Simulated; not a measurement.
The structure in question:

```xyz
6
Lattice="2.8162 0.0000 0.0000 -1.4081 2.4389 0.0000 0.0000 0.0000 13.6466" Properties=species:S:1:pos:R:3 pbc="T T T"
Al    1.4081    0.8130    1.0747
Al    0.0000    1.6259   12.5719
Al    0.0000    0.0000    3.3741
Al    1.4081    0.8130    7.9730
Al    0.0000    1.6259    5.6736
Al    0.0000    0.0000   10.2724
```

Question: Summarise the structure in words.

Answer: The element is aluminium. The symmetry is that of P-3m1 (No. 164), on a primitive hexagonal lattice. The cell holds six atoms. Each Al atom is coordinated by twelve Al in a cuboctahedral arrangement at 2.70 to 2.82 Å. The bonds build a three-dimensional framework.

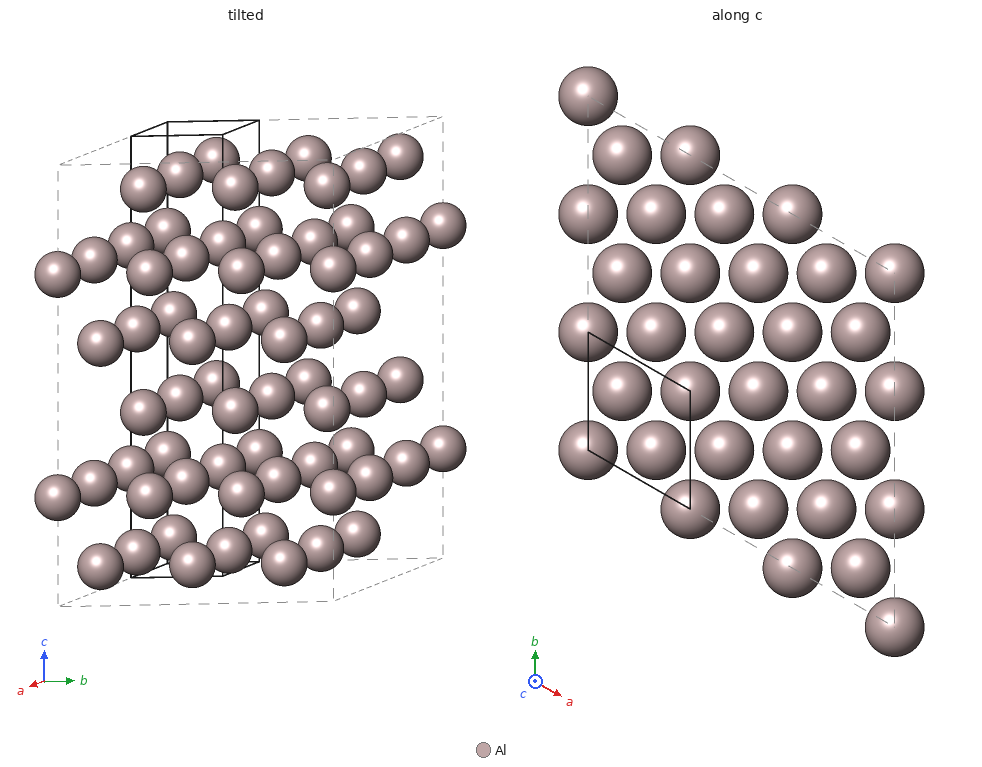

The figure gives a spheres-only picture of the atoms, viewed slightly off an axis and along the c axis. Shown are 3×3×1 repeats of the conventional unit cell, one of them outlined in solid lines.

Starting structure: a structure as deposited in the Crystallography Open Database. The crystal was then opened or pressed together across a cut. It went into a calculation with the program.

Run time: the PBE+D3(BJ) single point behind this (6 atoms in its input) took 5 s on 2 threads of Intel Xeon 6975P-C (Granite Rapids), with a peak memory of 0.64 GiB. The host was shared with other jobs. The program was a development build.
